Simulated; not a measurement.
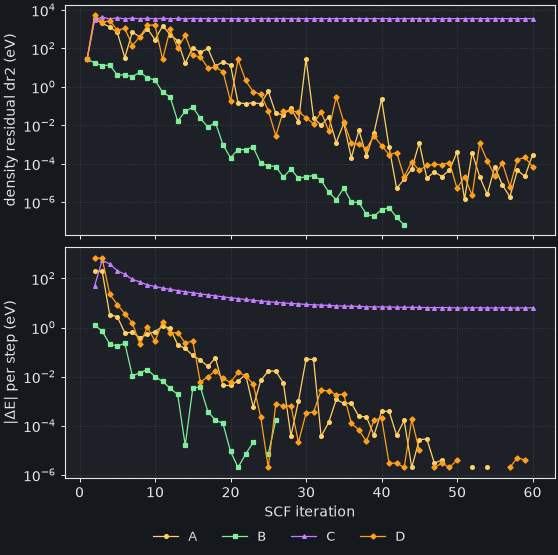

Several SCF runs on one cell, each with SCF settings of its own.
The run: EuAs (P-62m, 12 atoms in the cell), by DFT, LDA, PAW, plane waves, scalar-relativistic; cutoff 420 eV, 3×3×4 k-mesh, Fermi–Dirac smearing of 0.02 eV.
All start from atomic densities corrected by a trained network.

A: Broyden, beta 0.7, preconditioner local_kerker
B: default SCF settings
C: linear mixing, beta 0.2, Kerker
D: Anderson, beta 1.0, history 12, no preconditioner

How did each run end?

Run B converged in 43 iterations. Run A stopped unconverged after 60 (an uneven descent, unfinished). Run C stopped unconverged after 60 (the residual grew by about 2 orders of magnitude and ended in a two-step oscillation). Run D stopped unconverged after 60 (an uneven descent, unfinished).

Time and hardware: 4 timed runs behind this (inputs of 12 atoms; 3 unconverged or failed) lasted 31 s to 1.9 min of wall time each, on 2 threads of Intel Xeon 6975P-C (Granite Rapids). The hosts were shared, and the program was a development build.
